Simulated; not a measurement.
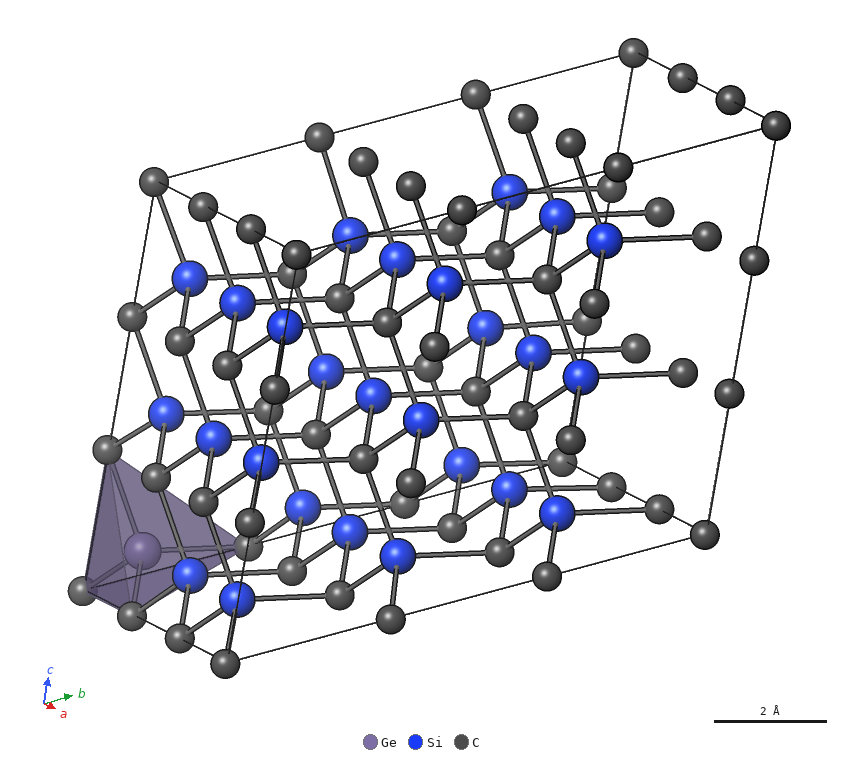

View slightly off an axis, drawn as a polyhedral model. Lines trace the edges of the simulation cell.

Edges and angles: a = 9.29 Å, b = 9.29 Å, c = 9.29 Å, α = 60.00°, β = 60.00°, γ = 60.00°.

A stick is drawn for C–Ge up to 2.55 Å, C–Si up to 2.17 Å (cut-off distances).

The composition is Si₂₆GeC₂₇.

Question: Lattice type?

Answer: Face-centred cubic.

Question: What is Si bonded to?

Answer: Each Si has four C in a tetrahedral arrangement at about 1.9 Å.

Question: What extended units do the bonds make?

Answer: The bonds build a three-dimensional framework.

Question: Which coordination polyhedra are shown, and how do they join?

Answer: The polyhedra are GeC4 tetrahedra; they share no atoms with one another.

Origin of the cell: a structure listed in the Materials Project, repeated into a supercell with a point defect put in. The atoms were relaxed in a fixed cell with DFT PBE, scalar-relativistic, plane waves, PAW.

Run time: the PBE relaxation behind this (54 atoms in its input) took 16 s of wall time on 8 threads of Arm Neoverse V2, with a peak memory of 1.8 GiB. The host was shared, so the time is rough. The program was a development build.
